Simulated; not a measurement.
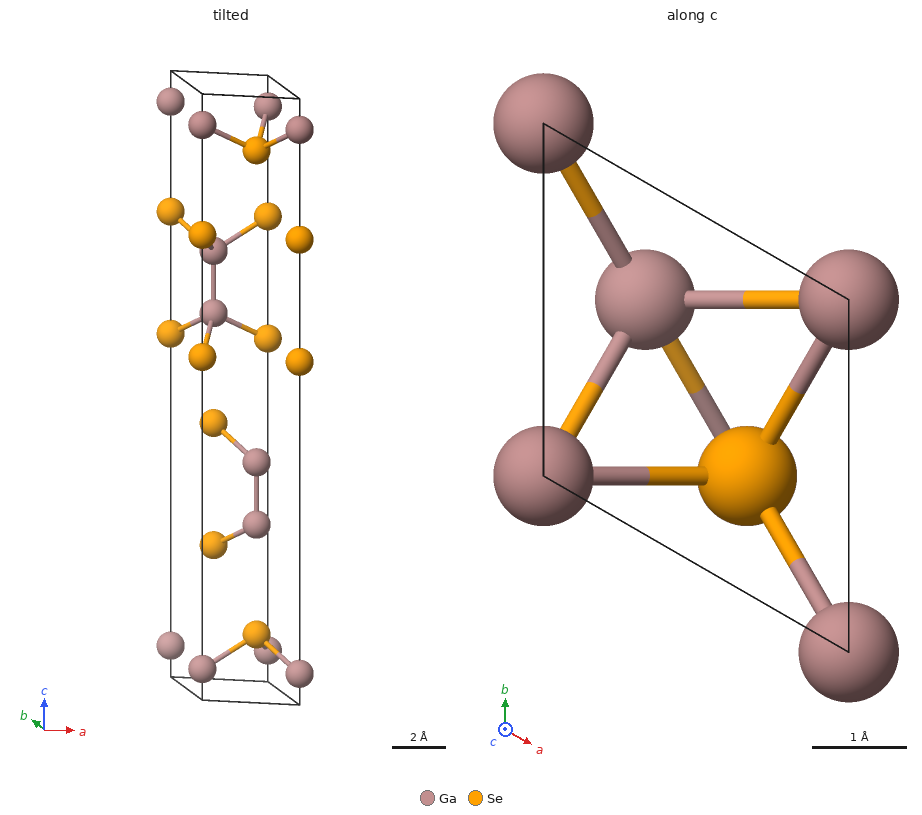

Crystal structure, ball-and-stick style, seen slightly off an axis and along the c axis. Atoms at the boundary of the conventional unit cell (the box) are drawn once for each face, edge or corner they touch.

GaSe, space group R3m (No. 160), a = 3.772 Å, b = 3.772 Å, c = 23.806 Å, α = 90.00°, β = 90.00°, γ = 120.00°. The model was built from a structure listed in the Materials Project. Earlier steps of the study may have refined or changed the cell and positions. A calculation with the program used it as input.

This one geometry was computed with an electronic-structure code (DFT, plane waves, PAW) at three levels of theory: PBEsol, PBE+D3(BJ) and r2SCAN.

### How does the band gap change with the level of theory?

PBEsol: a gap of 0.71 eV, direct; PBE+D3(BJ): a gap of 0.81 eV, direct; r2SCAN: a gap of 1.30 eV, direct.

### Collect the results in a table.

| level | cutoff (eV) | k-mesh of the run's cell | gap (eV) | pressure (GPa) |
| --- | --- | --- | --- | --- |
| PBEsol | 420 | 12×12×12 | 0.71 | -0.8 |
| PBE+D3(BJ) | 420 | 12×12×12 | 0.81 | 0.0 |
| r2SCAN | 500 | 12×12×12 | 1.30 | -0.2 |

Gaps are taken on the k-mesh, the band path or extra points of each run.

Wall time of the runs with 4 atoms in the input: PBE+D3(BJ) single point, 4.8 min on one thread of Arm Neoverse V2; PBEsol single point, 5.5 min on one thread of Intel Xeon at 2.7 GHz; r2SCAN single point, 7.8 min on one thread of Intel Xeon at 2.7 GHz. The times give a sense of scale, and aren't a controlled comparison. The hosts were shared with other jobs. The program was a development build.
